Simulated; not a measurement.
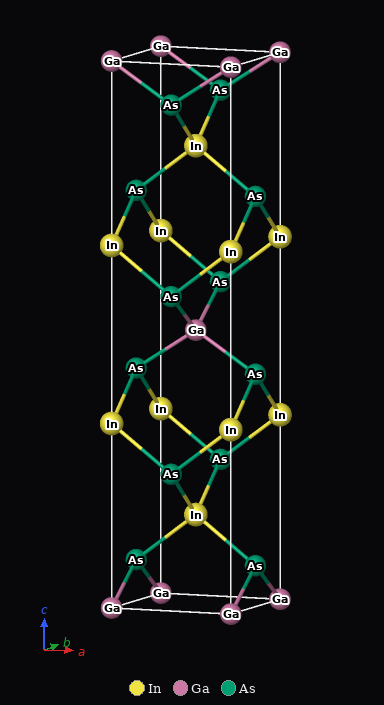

View slightly off an axis, drawn as a ball-and-stick model. The conventional unit cell is drawn as a box. Cell: a = 4.21 Å, b = 4.21 Å, c = 17.98 Å, α = 90.00°, β = 90.00°, γ = 90.00°.

Origin of the cell: a structure listed in the Materials Project. Earlier steps of the study may have refined or changed the cell and positions. It was run through an electronic-structure code as a DFT input.

Q: What is this?

A: The stoichiometry is In2GaAs3. It is body-centred tetragonal, space group I-4m2 (No. 119). The cell has 12 atoms, namely 4 In, 2 Ga, 6 As. Each In atom has four As in a tetrahedral arrangement at about 2.6 Å around it. Ga is linked to four As in a tetrahedral arrangement at about 2.5 Å. As takes two kinds of site: 2d with four In in a tetrahedral arrangement at about 2.6 Å; 4f with two In and two Ga in a tetrahedral arrangement (about 2.6 Å to In, 2.5 Å to Ga). The bonds build a three-dimensional framework.

All computed values are from DFT r2SCAN, scalar-relativistic, plane waves, PAW. Settings: 500 eV cutoff, k-points about 0.18 Å⁻¹ apart, Gaussian smearing of 0.01 eV, no spin polarisation.

Q: How large a gap does the method give, if there is one?

A: A semiconductor at this level, with a gap of 0.20 eV, direct.

Q: How charged are the atoms, by the Bader scheme?

A: In +0.83 e; Ga +0.77 e; As -0.85 to -0.79 e.

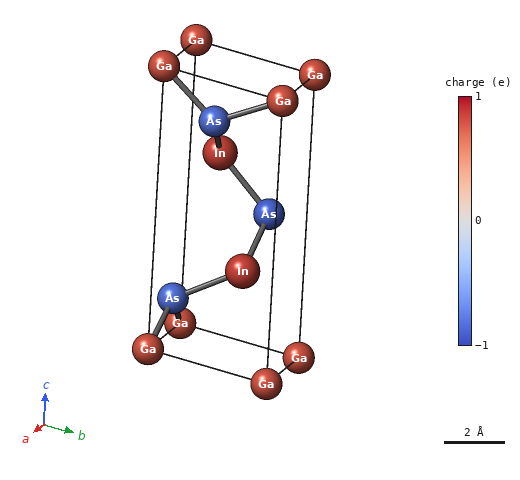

The atoms coloured by those charges. The run's cell of 6 atoms is drawn in a reduced setting, so axes and origin can differ from the first picture.

Q: Can this geometry be taken as optimised?

A: Yes. All forces vanish to within 0.01 eV/Å. The pressure is 0.0 GPa, close to zero.

The r2SCAN single point behind this (6 atoms in its input) needed 7.9 min on one thread of Intel Xeon 6975P-C (Granite Rapids), with a peak memory of 2 GiB. Launch command: `dft run input.yaml --threads 1 --pin off --max-ram 2560MiB --backend cpu --events-out ev --progress --plain --runs-dir out`. The host was shared, and the program was a development build.
